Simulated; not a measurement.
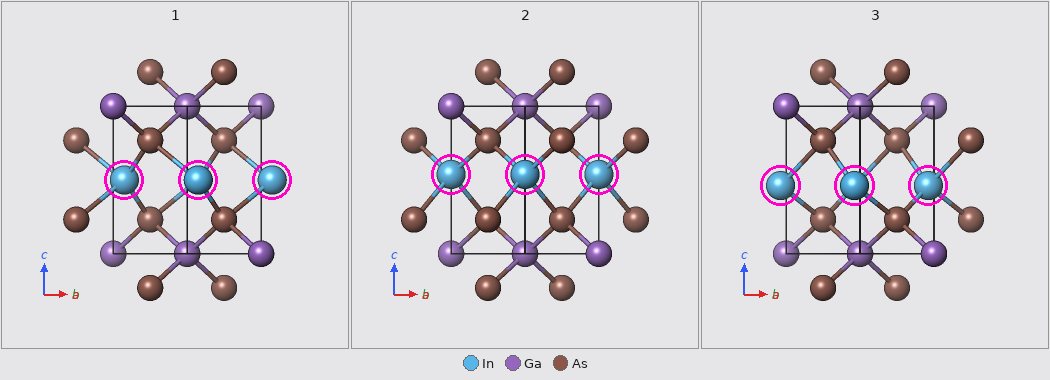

InGaAs2 (P-4m2, No. 115; 4 atoms in the cell). Atom In1 is moved over a plane while all other atoms and the cell stay fixed (its periodic images move with it) (x along [1 0 0], y along [0 1 0], z along [0 0 1] of the conventional cell). The first coordinate is: shift of In1 along the Cartesian direction [1 1 0]; the second: shift of In1 along z. The scan uses a 5 × 5 grid; 9 points were computed and 16 follow by symmetry. Points are written as (first, second). All energies are given in eV per cell relative to the lowest grid point. The reference cell is the one listed in the database, not relaxed at this level. Level of theory: DFT r2SCAN, scalar-relativistic, plane waves, PAW. Settings: cutoff 500 eV, k-mesh 8×8×6 in the order of the run's cell vectors, gaussian smearing 0.03 eV, no spin polarisation.

The numbered pictures are structures from this grid. Rings mark the moved atoms.

**Which is the most stable, and how do the others follow?**

2, at (0.000 Å, 0.225 Å): 0.25 eV; 3, at (−0.225 Å, −0.225 Å): 0.44 eV; 1, at (0.450 Å, 0.000 Å): 0.64 eV.

The map, with the structures marked:

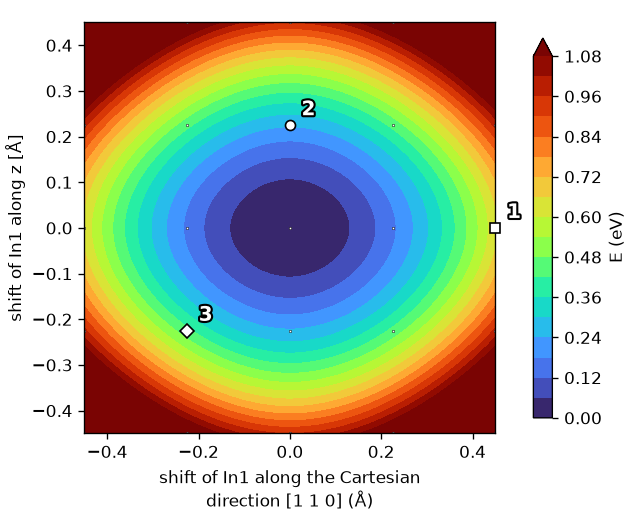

In the figure: filled contours, dots at the grid points, one colour for all values above the top of the scale. Between grid points the surface is interpolated.
